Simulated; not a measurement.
# SnS2: energies, forces and stress near the listed structure

How do energy, forces, pressure and gap of SnS2 change under further strains and shifts, distortions that keep the symmetry? Each case is one self-consistent run.

Program: an electronic-structure code. Level of theory: DFT PBE, scalar-relativistic, plane waves, PAW. These are calculated values, not measurements.

1 further run of the same task is left out (set aside as unsound or not needed).

### 1 The structure to begin with

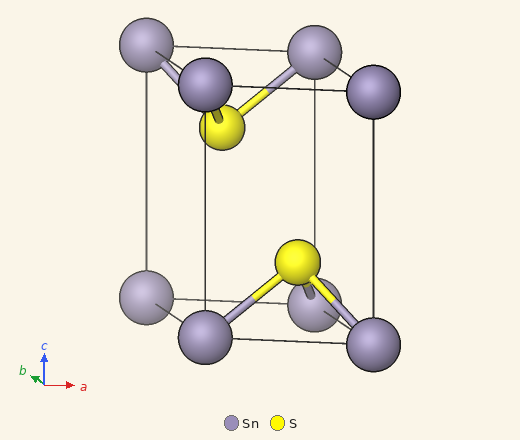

The starting structure, seen slightly off an axis (tin purple, sulfur yellow). Atoms on the faces are drawn again on the opposite ones.

Coordinates:

```
CELL_PARAMETERS angstrom
3.59830 0.00000 0.00000
-1.79915 3.11622 0.00000
0.00000 0.00000 5.49400
ATOMIC_POSITIONS crystal
Sn 0.00000 0.00000 0.00000
S 0.66667 0.33333 0.26390
S 0.33333 0.66667 0.73610
```

The structure comes from the Crystallography Open Database.

### 2 A change within the space group

Against the listed cell: strain xx, yy, zz, yz, xz, xy = -2.5, -2.5, -1.0, +0.0, +0.0, +0.0 %; atoms moved by 0.03 Å root mean square, at most 0.04 Å.

input.yaml

```yaml
crystal:
  lattice:
    - [3.5069754792, 0.0, 0.0]
    - [-1.7534877396, 3.0371298554, 0.0]
    - [0.0, 0.0, 5.43697228]
  atoms:
    - { symbol: Sn, position: [0.0, 0.0, 0.0] }
    - { symbol: S, position: [0.6666666667, 0.3333333333, 0.2705877223] }
    - { symbol: S, position: [0.3333333333, 0.6666666667, 0.7294122777] }
basis:
  ecutwfc: 420
kpoints:
  mp_grid: { grid: [9, 9, 6] }
hamiltonian:
  xc: pbe
scf:
  occupations: { method: gaussian, width: 0.02 }
output:
  forces: true
  stress: true
  eigenvalues: true
  populations: true
```

Log, cut to the lines that bear on the results:

```text
Warning: RAYON_NUM_THREADS=1 ignored (pool sized by the plan → 1); use --threads N
[...]
Pseudopotentials: kind: paw
Pseudopotential: Sn, paw, valence charge 14, recommended cutoff 420 eV (normal), Sn.paw
Pseudopotential: S, paw, valence charge 6, recommended cutoff 420 eV (normal), S.paw
Functional definition: PBE
[...]
Crystal: 3 atoms, lattice volume = 57.910 Å³
Basis set: ecut = 420 eV, 1105 PW (Γ), exchange–correlation on 48×48×80 points (8 copies of the dense FFT grid, shifted against one another)
Bands: 17, of which v1, the nominal top of the filled ones, is band 13 counted from 1 (12 counted from 0)
Symmetry: 12 space group operations
Space group: P-3m1 (ITA 164), of the structure as read, at distance tolerance 3.9e-5 Å
k-points: 62 of 486
[...]
SCF iter   1: F=—  HF=-7828.979774 eV  |F-HF|=—  |Δ(HF+E_count)|=         —  Δρ=1.38e-3  dr2=1.54e-3  ethr=1.77e-3  ⟨swp⟩=6.5  Hψ=6281  notcnv=0
[...]
SCF iter   6: F=-7828.978139 eV  HF=-7828.978139 eV  |F-HF|=1.24e-8  |Δ(HF+E_count)|=   2.26e-7  Δρ=3.67e-6  dr2=1.02e-8  ethr=3.85e-10  ⟨swp⟩=6.1  Hψ=4723  notcnv=0
[...]
SCF converged after 6 iterations
Free energy (F): -7828.978139 eV
[...]
E sigma→0 (E₀):  -7828.978139 eV
Fermi energy:    9.730769 eV
[...]
--- Forces (eV/Å), atoms counted from 1 ---
  atom   1  Sn     0.00000000    -0.00000000     0.00000000
  atom   2  S      0.00000000    -0.00000000     0.52681727
  atom   3  S      0.00000000     0.00000000    -0.52681727
[...]
--- Stress (GPa, compression-positive) ---
       16.108470       0.000000       0.000000
        0.000000      16.108470       0.000000
        0.000000       0.000000      13.270243
  P = ⅓ Tr σ = 15.1624 GPa (151.624 kbar)
--- Band table (eV; the first three rows and the last of 62) ---
  k-point 0: bands = ["-12.2117", "-12.2117", "-12.1444", "-12.1038", "-12.1038", "-5.8563", "-3.2407", "2.3039", "8.2559", "8.2559", "8.4118", "8.4118", "9.1555", "11.4378", "12.6560", "14.6787", "14.6787"]
[...]
--- Löwdin populations: 3 sites ---
  site symbol       q [e]
     0     Sn     13.2046
     1      S      6.3144
     2      S      6.3144
  spilling = 0.006410 (of n_electrons = 26.000000)
```

Run time: 2.8 s. Hardware: 1 thread of an x86-64 CPU, shared host; peak memory 0.37 GiB.

Site by site:

| atom | Löwdin electrons |
| --- | --- |
| Sn1 | 13.20 |
| S2 | 6.31 |
| S3 | 6.31 |

The Löwdin counts miss 0.17 of the 26 electrons, which the atomic orbitals do not span, so they are no charges.

### 3 A change within the space group

Against the listed cell: strain xx, yy, zz, yz, xz, xy = +0.7, +0.7, -2.3, +0.0, +0.0, +0.0 %; atoms moved by 0.03 Å root mean square, at most 0.04 Å.

input.yaml

```yaml
crystal:
  lattice:
    - [3.6238122913, 0.0, 0.0]
    - [-1.8119061456, 3.1383135028, 0.0]
    - [0.0, 0.0, 5.36813246]
  atoms:
    - { symbol: Sn, position: [0.0, 0.0, 0.0] }
    - { symbol: S, position: [0.6666666667, 0.3333333333, 0.2572122777] }
    - { symbol: S, position: [0.3333333333, 0.6666666667, 0.7427877223] }
basis:
  ecutwfc: 420
kpoints:
  mp_grid: { grid: [9, 9, 6] }
hamiltonian:
  xc: pbe
scf:
  occupations: { method: gaussian, width: 0.02 }
output:
  forces: true
  stress: true
  eigenvalues: true
  populations: true
```

Log, cut to the lines that bear on the results:

```text
Warning: RAYON_NUM_THREADS=1 ignored (pool sized by the plan → 1); use --threads N
[...]
[... 4 set-up lines as earlier in the session ...]
[...]
Crystal: 3 atoms, lattice volume = 61.050 Å³
Basis set: ecut = 420 eV, 1157 PW (Γ), exchange–correlation on 50×50×72 points (8 copies of the dense FFT grid, shifted against one another)
Bands: 17, of which v1, the nominal top of the filled ones, is band 13 counted from 1 (12 counted from 0)
[... 2 set-up lines as earlier in the session ...]
k-points: 62 of 486
[...]
SCF iter   1: F=—  HF=-7829.115761 eV  |F-HF|=—  |Δ(HF+E_count)|=         —  Δρ=1.36e-3  dr2=1.07e-3  ethr=1.77e-3  ⟨swp⟩=6.5  Hψ=6310  notcnv=0
[...]
SCF converged after 7 iterations
Free energy (F): -7829.114553 eV
[...]
E sigma→0 (E₀):  -7829.114553 eV
Fermi energy:    9.106108 eV
[...]
--- Forces (eV/Å), atoms counted from 1 ---
  atom   1  Sn    -0.00000000    -0.00000000     0.00000000
  atom   2  S      0.00000000    -0.00000000     1.17337420
  atom   3  S     -0.00000000     0.00000000    -1.17337420
[...]
--- Stress (GPa, compression-positive) ---
       11.082111       0.000000      -0.000000
        0.000000      11.082111       0.000000
        0.000000       0.000000      14.358989
  P = ⅓ Tr σ = 12.1744 GPa (121.744 kbar)
--- Band table (eV; the first three rows and the last of 62) ---
  k-point 0: bands = ["-12.9946", "-12.9946", "-12.9437", "-12.9052", "-12.9052", "-6.4031", "-3.7637", "2.2185", "7.1016", "7.1016", "7.3346", "7.3346", "8.5875", "10.1668", "11.3804", "13.4548", "13.4548"]
[...]
--- Löwdin populations: 3 sites ---
  site symbol       q [e]
     0     Sn     13.1814
     1      S      6.3295
     2      S      6.3295
  spilling = 0.006138 (of n_electrons = 26.000000)
```

Run time: 3.7 s. Hardware: 1 thread of an x86-64 CPU, shared host; peak memory 0.37 GiB.

Per atom:

| atom | Löwdin electrons |
| --- | --- |
| Sn1 | 13.18 |
| S2 | 6.33 |
| S3 | 6.33 |

The Löwdin counts miss 0.16 of the 26 electrons, which the atomic orbitals do not span, so they are no charges.

### 4 A distortion that keeps the symmetry

What differs from the listed cell: strain xx, yy, zz, yz, xz, xy = -2.2, -2.2, -3.7, +0.0, +0.0, +0.0 %; atoms moved by 0.03 Å root mean square, at most 0.04 Å.

input.yaml

```yaml
crystal:
  lattice:
    - [3.5206490205, 0.0, 0.0]
    - [-1.7603245102, 3.0489714895, 0.0]
    - [0.0, 0.0, 5.29302948]
  atoms:
    - { symbol: Sn, position: [0.0, 0.0, 0.0] }
    - { symbol: S, position: [0.6666666667, 0.3333333333, 0.2705877223] }
    - { symbol: S, position: [0.3333333333, 0.6666666667, 0.7294122777] }
basis:
  ecutwfc: 420
kpoints:
  mp_grid: { grid: [9, 9, 6] }
hamiltonian:
  xc: pbe
scf:
  occupations: { method: gaussian, width: 0.02 }
output:
  forces: true
  stress: true
  eigenvalues: true
```

Log, cut to the lines that bear on the results:

```text
Warning: RAYON_NUM_THREADS=1 ignored (pool sized by the plan → 1); use --threads N
[...]
[... 4 set-up lines as earlier in the session ...]
[...]
Crystal: 3 atoms, lattice volume = 56.817 Å³
Basis set: ecut = 420 eV, 1103 PW (Γ), exchange–correlation on 48×48×72 points (8 copies of the dense FFT grid, shifted against one another)
Bands: 17, of which v1, the nominal top of the filled ones, is band 13 counted from 1 (12 counted from 0)
[... 1 set-up line as earlier in the session ...]
Space group: P-3m1 (ITA 164), of the structure as read, at distance tolerance 3.8e-5 Å
k-points: 62 of 486
[...]
SCF iter   1: F=—  HF=-7828.878384 eV  |F-HF|=—  |Δ(HF+E_count)|=         —  Δρ=1.52e-3  dr2=1.73e-3  ethr=1.77e-3  ⟨swp⟩=6.6  Hψ=6319  notcnv=0
[...]
SCF iter   6: F=-7828.876359 eV  HF=-7828.876359 eV  |F-HF|=1.24e-8  |Δ(HF+E_count)|=   1.33e-7  Δρ=4.58e-6  dr2=1.28e-8  ethr=3.85e-10  ⟨swp⟩=6.2  Hψ=4758  notcnv=0
[...]
SCF converged after 6 iterations
Free energy (F): -7828.876359 eV
[...]
E sigma→0 (E₀):  -7828.876359 eV
Fermi energy:    10.187010 eV
[...]
--- Forces (eV/Å), atoms counted from 1 ---
  atom   1  Sn     0.00000000    -0.00000000     0.00000000
  atom   2  S     -0.00000000    -0.00000000     0.90144304
  atom   3  S      0.00000000     0.00000000    -0.90144304
[...]
--- Stress (GPa, compression-positive) ---
       18.002447       0.000000      -0.000000
        0.000000      18.002447      -0.000000
       -0.000000      -0.000000      17.794727
  P = ⅓ Tr σ = 17.9332 GPa (179.332 kbar)
--- Band table (eV; the first three rows and the last of 62) ---
  k-point 0: bands = ["-11.9264", "-11.9264", "-11.8598", "-11.8172", "-11.8172", "-5.7015", "-2.8936", "2.6504", "8.4117", "8.4117", "8.5557", "8.5557", "9.6800", "11.7648", "12.7617", "14.8999", "14.8999"]
[...]
```

Run time: 2.2 s. Hardware: 1 thread of an x86-64 CPU, shared host; peak memory 0.41 GiB.

### 5 Results

| step | case | energy (meV/atom) | pressure (GPa) | largest force (eV/Å) | gap on the mesh (eV) |
| --- | --- | --- | --- | --- | --- |
| 2 | a change within the space group | +0.0 | 15.2 | 0.53 | 1.13 |
| 3 | a change within the space group | -45.5 | 12.2 | 1.17 | 1.04 |
| 4 | a distortion that keeps the symmetry | +33.9 | 17.9 | 0.90 | 1.01 |

Energies are counted from step 2, with the smearing taken to zero. 

**Reading.** Among the distorted cells of the listed formula and level the largest force, 1.17 eV/Å, comes in step 3, shared by 2 atoms. Among the distorted cells of the listed formula and level the gap runs from 1.01 eV to 1.13 eV.

These are semilocal Kohn-Sham gaps, which aren't the measured quantity. Such gaps usually fall short of the measured ones.
